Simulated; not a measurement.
# Fermi surface of Th in space group Im-3m

```xyz
1
Lattice="-2.0550 2.0550 2.0550 2.0550 -2.0550 2.0550 2.0550 2.0550 -2.0550" Properties=species:S:1:pos:R:3 pbc="T T T"
Th    0.0000    0.0000    0.0000
```

Method: DFT PBE, scalar-relativistic, plane waves, PAW; levels and slopes on a dense k mesh at the converged density. No spin polarisation. k mesh for the levels: 34×34×34. Unrelaxed database geometry (residual pressure −3 GPa).

## 1. The sheets

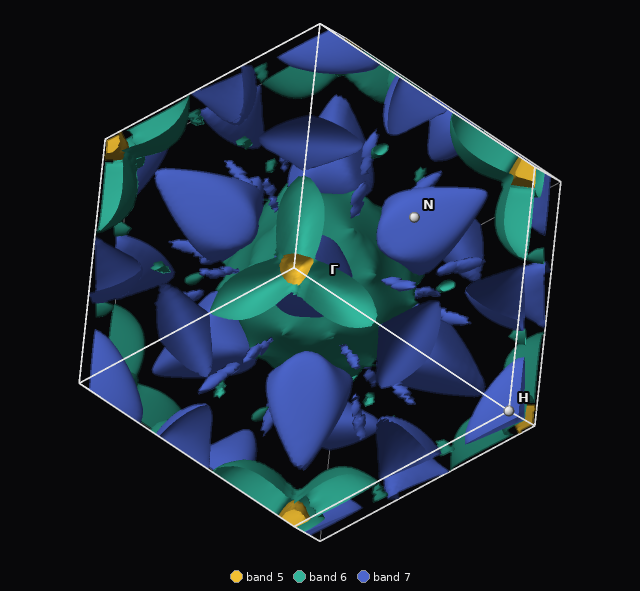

Computed Fermi surface of this crystal. Each colour is one band. The brighter face of a sheet looks towards empty states.

Q: What does each sheet look like, and where are the electron and hole pockets?

A: Three bands cross the Fermi level; this is a three-dimensional metal.

Band 5: two hole pockets centred at P (each 0.07 % of the zone).
Band 6: one hole pocket centred at Γ (5.6 % of the zone), two hole pockets centred at P (each 1.6 % of the zone) and specks under 0.04 % of the zone, which the mesh doesn't resolve and which may come from the interpolation.
Band 7: eight electron pockets on the Γ–P line (each 0.63 % of the zone), eight electron pockets on the P–H line (each 0.45 % of the zone) and specks under 0.04 % of the zone, which the mesh doesn't resolve and which may come from the interpolation.
A pocket cut by a face of the zone is counted once with the part on the opposite face.

## 2. Cuts and bands

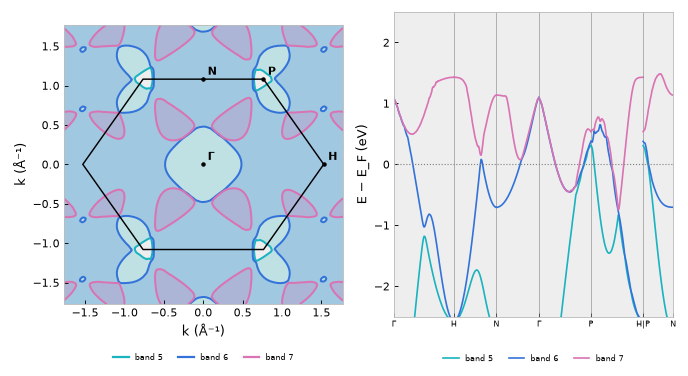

This crystal: cut through the Fermi surface in the plane through Γ, H and P, filled states shaded, and the bands that cross the Fermi level.

Q: Give each band's level at the labelled points, in eV from the Fermi level.

A:
| band | Γ | H | N |
| --- | --- | --- | --- |
| band 5 | below | below | below |
| band 6 | +1.10 | below | −0.70 |
| band 7 | +1.10 | +1.43 | +1.14 |

Negative values are filled states; "above" and "below" lie outside the plotted window.

## 3. Speeds

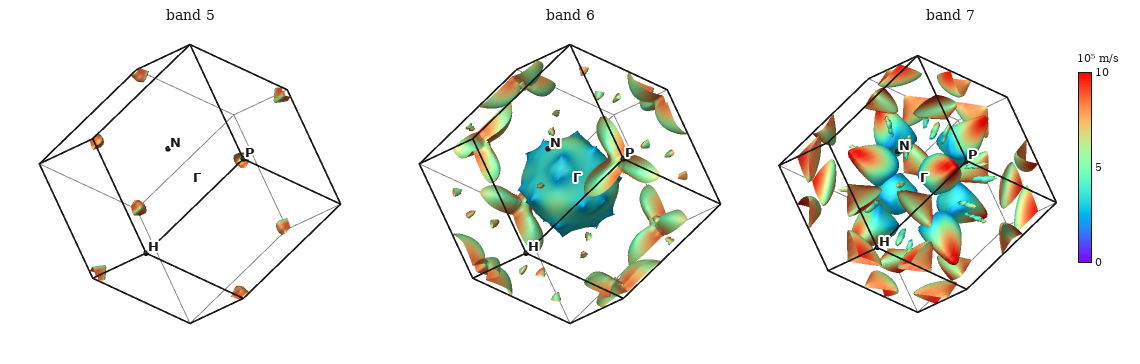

Fermi surface of this crystal, coloured by the Fermi speed.

Q: Give the range and mean of the Fermi speed for each band.

A: Band 5: 5.0 to 8.8 × 10⁵ m/s over most of the sheet, 7.0 × 10⁵ m/s on average over states. Band 6: 2.7 to 8.0 × 10⁵ m/s over most of the sheet, 4.7 × 10⁵ m/s on average over states. Band 7: 2.3 to 9.4 × 10⁵ m/s over most of the sheet, 5.0 × 10⁵ m/s on average over states.

Q: Which of these bands adds most to the density of states at the Fermi level?

A: Band 7, with 1.0 of 1.7 states/eV per cell.

Spin-orbit coupling is left out; with Th it can split, shift or remove sheets. Necks and pockets thinner than about two mesh steps aren't resolved, so separate pockets may in truth be joined.

The run (self-consistency and the dense mesh) took 5.9 s on 1 thread of AMD EPYC 9R45 96-Core Processor (Zen 5), with other jobs on the host, peak memory 0.56 GiB.
